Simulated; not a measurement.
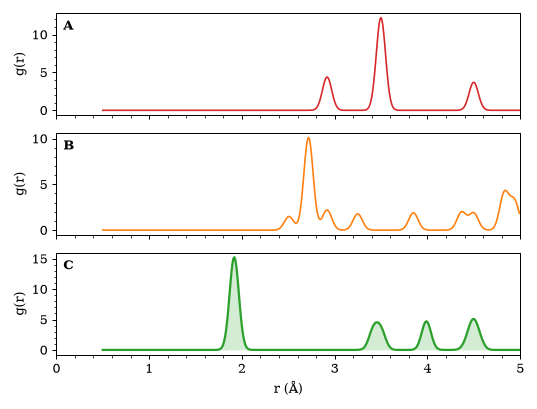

Calculated partial radial distribution functions of TiO2, each distance broadened by a Gaussian of σ = 0.05 Å. Basis of the simulation: the end point of a relaxation at a target pressure of 20 GPa with DFT PBE, scalar-relativistic, plane waves, PAW.

```
Ti O
1.0
     4.49595    0.00000    0.00000
     0.00000    4.49595    0.00000
     0.00000    0.00000    2.91744
Ti O
2 4
Direct
  0.50000 0.50000 0.00000
  0.00000 0.00000 0.50000
  0.69730 0.69730 0.50000
  0.80270 0.19730 0.00000
  0.19730 0.80270 0.00000
  0.30270 0.30270 0.50000
```

**Assign each lettered curve to its atom pair.**

panel A is Ti–Ti (first distance 2.92 Å); panel B is O–O (first distance 2.51 Å); panel C is Ti–O (first distance 1.92 Å).

**Give the first two coordination shells of each pair (distances closer than 0.12 Å counted as one shell; neighbours averaged over all atoms of the first element).**

| pair | first shell (Å) | neighbours in it | second shell (Å) | neighbours in the second |
| --- | --- | --- | --- | --- |
| Ti–Ti | 2.92 | 2 Ti per Ti | 3.50 | 8 |
| O–O | 2.51 | 1 O per O | 2.72 | 8 |
| Ti–O | 1.92 | 6 O per Ti | 3.42–3.50 | 8 |

Time and hardware: the run behind this (6 atoms in its input) needed 15 s (wall time) on one thread of Intel Xeon 6975P-C (Granite Rapids), with a peak memory of 0.45 GiB. The command was `dft run input.yaml --threads 1 --pin off --max-ram 2560MiB --backend cpu --events-out ev --progress --plain --runs-dir out`. The host was shared with other jobs. The program was a development build.
